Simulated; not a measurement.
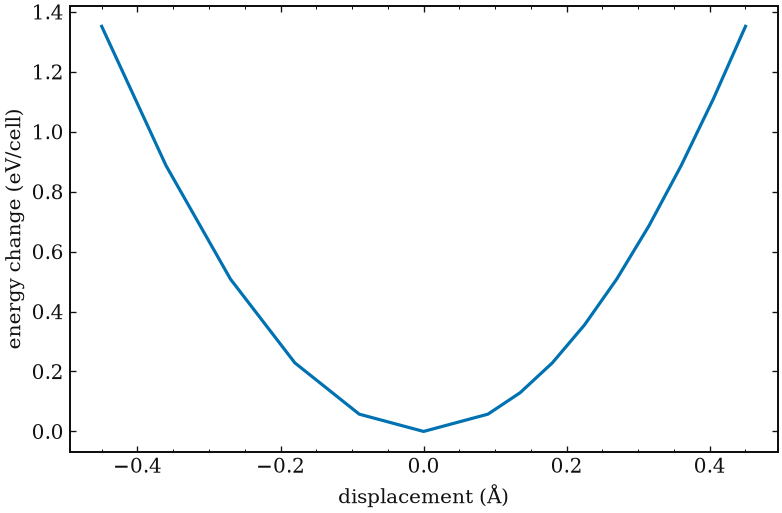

The plot gives the computed energy change against displacement for Si, space group Fd-3m (No. 227).

The given structure:
```yaml
crystal:
  lattice:
    - [5.43094, 0.00000, 0.00000]
    - [0.00000, -5.43094, 0.00000]
    - [0.00000, 0.00000, -5.43094]
  atoms:
    - { symbol: Si, position: [0.50000, 0.00000, 0.00000] }
    - { symbol: Si, position: [0.00000, 0.50000, 0.00000] }
    - { symbol: Si, position: [0.00000, 0.00000, 0.50000] }
    - { symbol: Si, position: [0.50000, 0.50000, 0.50000] }
    - { symbol: Si, position: [0.75000, 0.75000, 0.75000] }
    - { symbol: Si, position: [0.25000, 0.25000, 0.75000] }
    - { symbol: Si, position: [0.25000, 0.75000, 0.25000] }
    - { symbol: Si, position: [0.75000, 0.25000, 0.25000] }
```

How it was computed, with an electronic-structure code: one atom of a crystal moved along a line, all else fixed, by plane-wave density functional theory with PAW datasets, free energies less that of the undisturbed cell; scalar-relativistic. Level: r2SCAN, no spin polarisation.

wave cutoff 500 eV; k mesh 6×6×6; occupations Gaussian; smearing width 0.05 eV; k shift (0, 0, 0) (mesh steps); start as given; moved atom 1; direction (0, 0, 1) (Cartesian unit vector).

The points at displacement −0.36, −0.18, 0.09, 0.27 and 0.45 follow from computed ones by symmetry.

### Is the starting structure at a minimum along this coordinate?

Yes: the energy rises on both sides of the starting structure, which is therefore a minimum along this path.

### What does the calculation give for the harmonic force constant k (E = k x²/2 near the start)?

14.3 eV/Å².

Note: reference crystal is not relaxed.

Timing: 10 of the runs behind this (r2SCAN single point; inputs of 8 atoms) took 22 to 40 s of wall time each (median 29 s), on 1 to 2 threads of Intel Xeon at 2.5 GHz (Skylake/Cascade Lake) or virtual AMD Turin (Zen 5). Launch command of the longest: `dft run input.yaml --threads 2 --pin off --max-ram 5120MiB --backend cpu --events-out ev --progress --plain --runs-dir out`. The hosts were shared, so the times are rough. The program was a development build.
